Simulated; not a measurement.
**Energy of Ti$_{3}$Sn along an even scaling of the cell**

System: Ti$_{3}$Sn (4 atoms in the cell).
Method: Kohn-Sham DFT of a periodic cell, PBEsol, built-in PAW, no spin polarisation.

The 5 runs differ only in the geometry, by an even scaling of the cell at fixed fractional positions. The structure derives from a Materials Project entry.

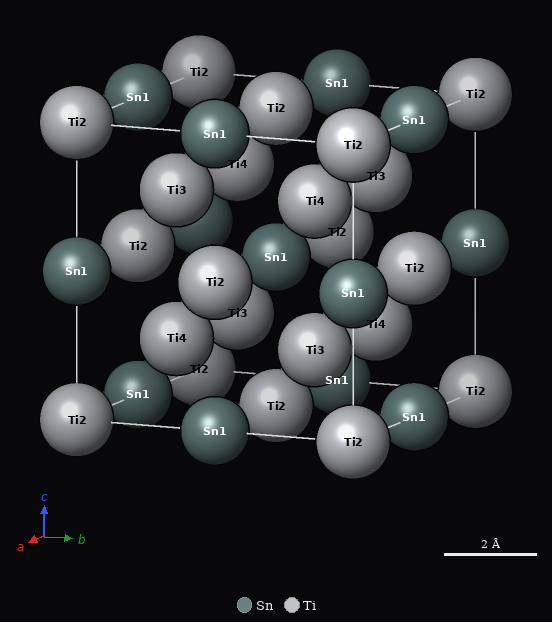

Figure 1. The structure of run 3 (spheres-only view of the cell 4 times as large as that of the calculation, set on its symmetry axes, seen slightly off an axis; atoms are numbered from 1 in the order of the input).

**Input of run 3**
```yaml
crystal:
  lattice:
    - [0.0, 3.3052, 3.3052]
    - [3.3052, 0.0, 3.3052]
    - [3.3052, 3.3052, 0.0]
  atoms:
    - { symbol: Sn, position: [0.5, 0.5, 0.5] }
    - { symbol: Ti, position: [0.0, 0.0, 0.0] }
    - { symbol: Ti, position: [0.25, 0.25, 0.25] }
    - { symbol: Ti, position: [0.75, 0.75, 0.75] }
hamiltonian:
  xc: pbesol
  pseudopotentials: { kind: paw }
kpoints:
  mp_grid: { grid: [7, 7, 7] }
scf:
  occupations: { method: fermi_dirac, width: 0.05 }
output:
  forces: true
  stress: true
  eigenvalues: true
```

Command:
```bash
dft run input.yaml --threads 2 --pin off --max-ram 5632MiB --backend cpu --events-out ev --progress --plain --runs-dir out
```

Run 4 differs from it as follows:
```diff
-    - [0.0, 3.3052, 3.3052]
-    - [3.3052, 0.0, 3.3052]
-    - [3.3052, 3.3052, 0.0]
+    - [0.0, 3.3270893796, 3.3270893796]
+    - [3.3270893796, 0.0, 3.3270893796]
+    - [3.3270893796, 3.3270893796, 0.0]
```

**Results, with one run withheld**

```tsv
run	volume per atom (Å³)	free energy per atom, from the lowest run given (meV)	pressure (GPa)
1	17.331	0.00	−0.61
2	17.693	4.17	−3.04
3	18.054	13.51	−5.22
4	18.415	?	?
5	18.776	45.72	−8.94
```

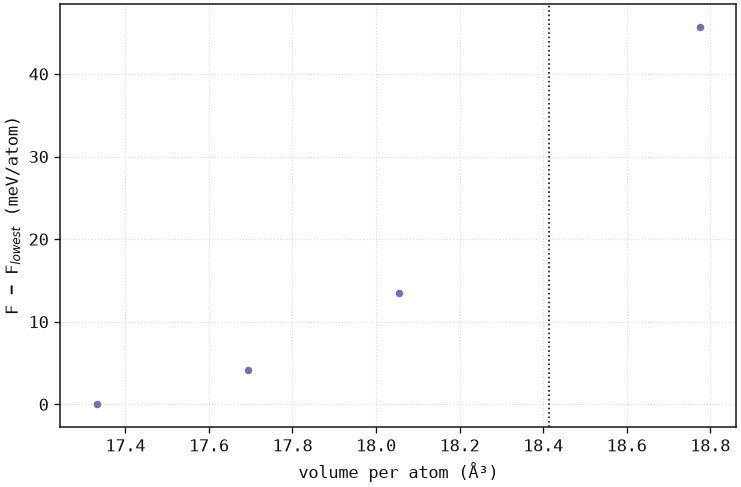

Figure 2. Free energy per atom of the runs given; the dotted line marks run 4.

Fit the runs given and predict run 4.

A quadratic polynomial in V^(−2/3) (the Birch–Murnaghan form), fitted to the 4 runs given, misses them by under 0.01 meV per atom. With x = V^(−2/3) − 0.14586 Å⁻², it reads F = 10.357 − 5322.1 x + 6.7305e+05 x² (meV per atom). At run 4 it gives 27.51 meV per atom, and the run itself gives 27.53. The slope of the fit gives a pressure −dF/dV of −7.18 GPa there, and the run prints −7.18 GPa. The fit has no minimum inside this range.

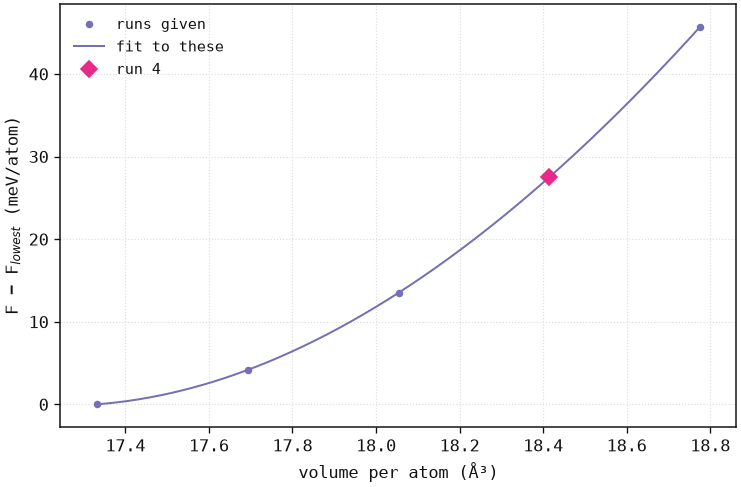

Figure 3. The fit and the withheld run.

**Output, shortened to warnings, some set-up lines, iterations and results (run 4)**
```
Basis set: ecut = 420 eV, 1459 PW (Γ), exchange–correlation on 64×64×64 points (8 copies of the dense FFT grid, shifted against one another)
Symmetry: 48 space group operations
k-points: 20 of 343
Initial density: superposition of atomic densities (neutral atoms: chi_scale 0, normalization atom), corrected by the library's trained network
[...]
SCF iter   1: F=—  HF=-13372.289631 eV  |F-HF|=—  |Δ(HF+E_count)|=         —  Δρ=9.68e-3  dr2=1.00e-1  ethr=1.77e-3  ⟨swp⟩=5.5  Hψ=2595  notcnv=0
SCF iter   2: F=—  HF=-13372.277116 eV  |F-HF|=—  |Δ(HF+E_count)|=   1.25e-2  Δρ=2.60e-3  dr2=5.56e-3  ethr=2.01e-4  ⟨swp⟩=2.1  Hψ=867  notcnv=0
SCF iter   3: F=—  HF=-13372.276412 eV  |F-HF|=—  |Δ(HF+E_count)|=   7.05e-4  Δρ=8.68e-4  dr2=3.95e-4  ethr=1.11e-5  ⟨swp⟩=2.0  Hψ=740  notcnv=0
SCF iter   4: F=—  HF=-13372.276400 eV  |F-HF|=—  |Δ(HF+E_count)|=   1.14e-5  Δρ=1.49e-4  dr2=2.12e-5  ethr=7.89e-7  ⟨swp⟩=2.0  Hψ=747  notcnv=0
SCF iter   5: F=—  HF=-13372.276390 eV  |F-HF|=—  |Δ(HF+E_count)|=   1.01e-5  Δρ=3.88e-5  dr2=1.22e-6  ethr=4.24e-8  ⟨swp⟩=2.0  Hψ=731  notcnv=0
SCF iter   6: F=-13372.276390 eV  HF=-13372.276390 eV  |F-HF|=6.47e-8  |Δ(HF+E_count)|=   3.77e-7  Δρ=1.06e-5  dr2=6.79e-8  ethr=2.00e-10  ⟨swp⟩=7.5  Hψ=2679  notcnv=0
SCF 1 converged in 6 iterations: F = -13372.276390 eV  dr2 = 6.79e-8
SCF converged after 6 iterations
Free energy (F): -13372.276390 eV
Harris-Foulkes:  -13372.276390 eV  (|F-HF|=6.47e-8)
Internal energy: -13372.199017 eV  (E = F + TS)
E sigma→0 (E₀):  -13372.237703 eV
Entropy (-TS):   -0.077373 eV (-19.343 meV/atom)
Fermi energy:    13.459575 eV
--- Per-component energies (eV) ---
  E_band       = -503.751630
  E_kinetic    = 1005.606376
  E_local      = -3103.317210  (includes V_loc(G=0)·N_el)
  E_nonlocal   = 1.091047
  E_hartree    = 1463.753313
  E_xc         = -668.634296
  E_vxc        = -460.914942  (∫ρ·V_xc dr)
  E_paw        = -7137.369445  (= ΣΔE_a)
  E_vpaw       = -873.732807  (= ΣTr[D̂ρ^β])
  E_aug_tail   = 0.000334  (compensation charges beyond the density's cutoff)
  E_ewald      = -4934.032128
  E_core_change = 0.702993  (= ΣΔE_core)
  E_smearing   = -0.077373  (= −TS)
  E_closure    = -0.000000  (closes the sum)
  Σ components = -13372.276390   (vs F -13372.276390, Δ=0.00e0)
--- Forces (eV/Å), atoms counted from 1 ---
  atom   1  Sn     0.00000000    -0.00000000     0.00000000
  atom   2  Ti    -0.00000000     0.00000000    -0.00000000
  atom   3  Ti    -0.00000000    -0.00000000     0.00000000
  atom   4  Ti     0.00000000     0.00000000     0.00000000
  max |Σ_I F_I| component: 4.71e-29 eV/Å
--- Stress (GPa, compression-positive) ---
       -7.177367       0.000000       0.000000
        0.000000      -7.177367       0.000000
        0.000000      -0.000000      -7.177367
  P = ⅓ Tr σ = -7.1774 GPa (-71.774 kbar)
```
